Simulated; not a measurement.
The cell below is SiC (P6_3mc, No. 186). Origin of the cell: the geometry relaxed with the program, DFT, PBE, plane waves, PAW.

Space group P6_3mc (No. 186). a = 3.095 Å, b = 3.095 Å, c = 15.187 Å, α = 90.00°, β = 90.00°, γ = 120.00°
| atom | site | symmetry | x | y | z |
| --- | --- | --- | --- | --- | --- |
| Si | 2b | 3m. | 0.3333 | 0.6667 | 0.8330 |
| Si | 2b | 3m. | 0.6667 | 0.3333 | 0.6665 |
| Si | 2a | 3m. | 0.0000 | 0.0000 | 0.4997 |
| C | 2a | 3m. | 0.0000 | 0.0000 | 0.8744 |
| C | 2b | 3m. | 0.3333 | 0.6667 | 0.7080 |
| C | 2b | 3m. | 0.6667 | 0.3333 | 0.5415 |

Hard-sphere model; covalent radii (Cordero): Si 1.11 Å, C 0.76 Å.

Find the largest hole by geometry, and further ones that a grid search gives (radius above 0.15 Å; smaller ones may be missed, and maxima closer than 0.25 Å are merged).

Answer.
```
hole  site              x, y, z  radius (Å)  nearest atoms          shape
  V1    2b  0.667, 0.333, 0.083        1.08     6 Si + 4 C  10-coordinate
  V2    2b  0.667, 0.333, 0.916        1.08     6 Si + 3 C   9-coordinate
  V3    2a  0.000, 0.000, 0.250        1.08     6 Si + 4 C  10-coordinate
  V4    2a  0.000, 0.000, 0.125        0.79           4 Si    tetrahedral
  V5    2b  0.333, 0.667, 0.291        0.79           4 Si    tetrahedral
```

Nearest atoms are those whose sphere lies within 0.15 Å of the hole's sphere; in brackets, those within 0.5 Å. The largest sphere that fits anywhere has a diameter of 2.16 Å; the largest that can travel through the crystal, about 1.4 Å.

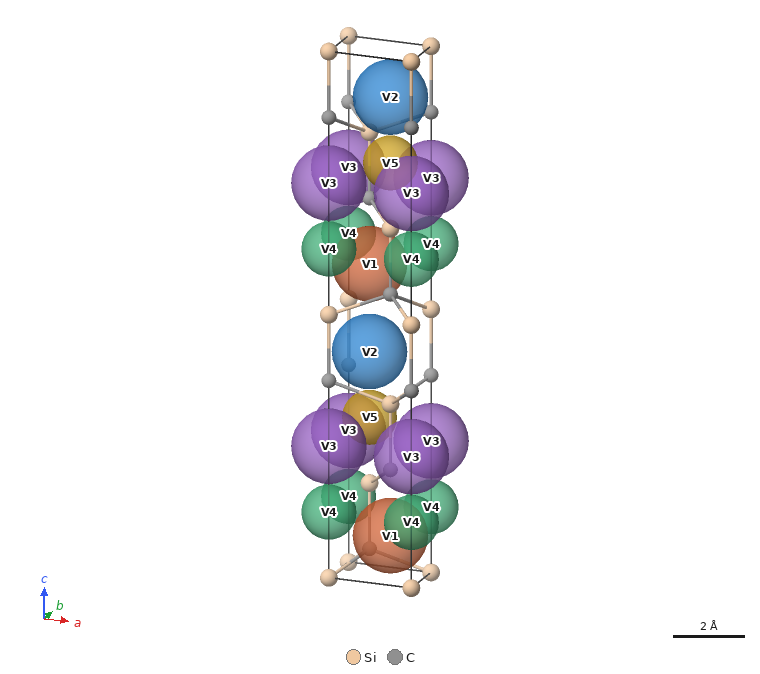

Translucent spheres (V1, V2, V3, V4, V5) fill the 5 holes listed first by a grid search for holes with a radius above 0.15 Å (the largest is sure; smaller ones may be missed, and maxima closer than 0.25 Å are merged) at their true size; atoms are drawn smaller than their model radii. View slightly off an axis.

Cost: the PBE relaxation behind this (12 atoms in its input) needed 28 s (wall time) on 4 threads of Arm Neoverse V2, with a peak memory of 0.54 GiB. The command was `dft run input.yaml --threads 4 --pin off --max-ram 7372MiB --backend cpu --events-out ev --progress --plain --runs-dir out`. The host was shared with other jobs. The program was a development build.
